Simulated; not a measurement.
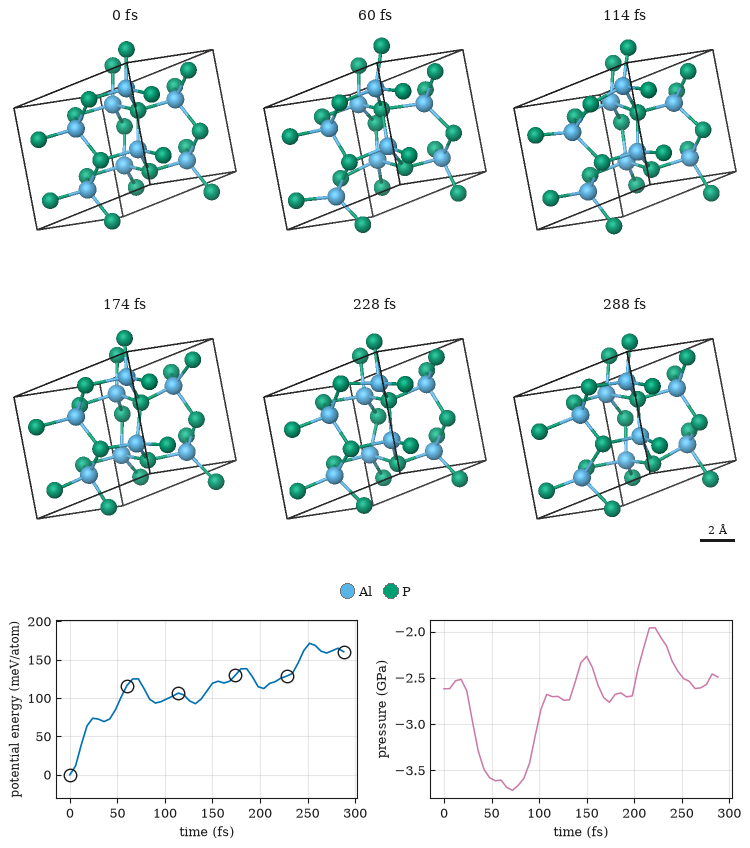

Molecular dynamics of a 16-atom cell of AlP (set up in P6_3mc), 288 fs long. Frames and the history of the run. Style: ball-and-stick. Shown: the simulation cell, from a free direction. Bonds to atoms that aren't drawn are left out.

Method: DFT PBEsol, scalar-relativistic, plane waves, PAW. Run with plane-wave cutoff 420 eV; k-point mesh 2 × 2 × 2; Fermi-Dirac smearing 0.103 eV; volume 1.04 times that of the reference cell; Langevin thermostat (NVT); set temperature 1200 K; time step 6 fs; friction 0.005 per fs.

Input
```yaml
crystal:
  lattice:
    - [1.9571619596, -3.3899039526, -6.4248927612]
    - [1.9571619596, -3.3899039526, 6.4248927612]
    - [-7.8286478382, -1.0e-10, 0.0]
  atoms:
    - { symbol: Al, position: [0.1666321667, 0.1667011667, 0.3333333333] }
    - { symbol: Al, position: [0.6666321667, 0.6667011667, 0.3333333333] }
    - { symbol: Al, position: [0.1666321667, 0.1667011667, 0.8333333333] }
    - { symbol: Al, position: [0.6666321667, 0.6667011667, 0.8333333333] }
    - { symbol: Al, position: [0.0832988333, 0.5833678333, 0.1666666667] }
    - { symbol: Al, position: [0.5832988333, 0.0833678333, 0.1666666667] }
    - { symbol: Al, position: [0.0832988333, 0.5833678333, 0.6666666667] }
    - { symbol: Al, position: [0.5832988333, 0.0833678333, 0.6666666667] }
    - { symbol: P, position: [0.9792011667, 0.3541321667, 0.3333333333] }
    - { symbol: P, position: [0.4792011667, 0.8541321667, 0.3333333333] }
    - { symbol: P, position: [0.9792011667, 0.3541321667, 0.8333333333] }
    - { symbol: P, position: [0.4792011667, 0.8541321667, 0.8333333333] }
    - { symbol: P, position: [0.8958678333, 0.7707988333, 0.1666666667] }
    - { symbol: P, position: [0.3958678333, 0.2707988333, 0.1666666667] }
    - { symbol: P, position: [0.8958678333, 0.7707988333, 0.6666666667] }
    - { symbol: P, position: [0.3958678333, 0.2707988333, 0.6666666667] }
basis:
  ecutwfc: 420
kpoints:
  mp_grid: { grid: [2, 2, 2], shift: [0.5, 0.5, 0.5] }
hamiltonian:
  xc: pbesol
scf:
  occupations: { method: fermi_dirac, width: 0.1034 }
  lower_state_search: "off"
  convergence: { dr2_threshold: 1.0e-07 }
output:
  forces: true
  stress: true
md:
  timestep: 6.0
  n_steps: 48
  ensemble: nvt_langevin
  temperature: 1200.0
  initial_velocities: maxwell_boltzmann
  seed: 30198
  friction: 0.005
```

Command:
```bash
dft run input.yaml --threads 4 --pin off --max-ram 5120MiB --backend cpu --events-out ev --progress --plain --runs-dir out
```

What happens in this trajectory?

The mean temperature in the second half is 916 K (standard deviation 161 K). The potential energy still changes at the end, so equilibrium isn't shown. The potential energy in the second half lies on average 137 meV per atom above the first frame. The mean pressure there is −2.4 GPa. Root-mean-square distances from the starting positions over the second half, with the common drift of all atoms taken out: Al 0.29 Å, P 0.26 Å. That is small against the typical shortest distance between atoms in the first frame, about 2.4 Å: the atoms vibrate about their sites and the arrangement holds. The time step of 6 fs is long for the fastest vibrations here (lightest element aluminium).

The run took of the order of 5 core-minutes on a shared host.
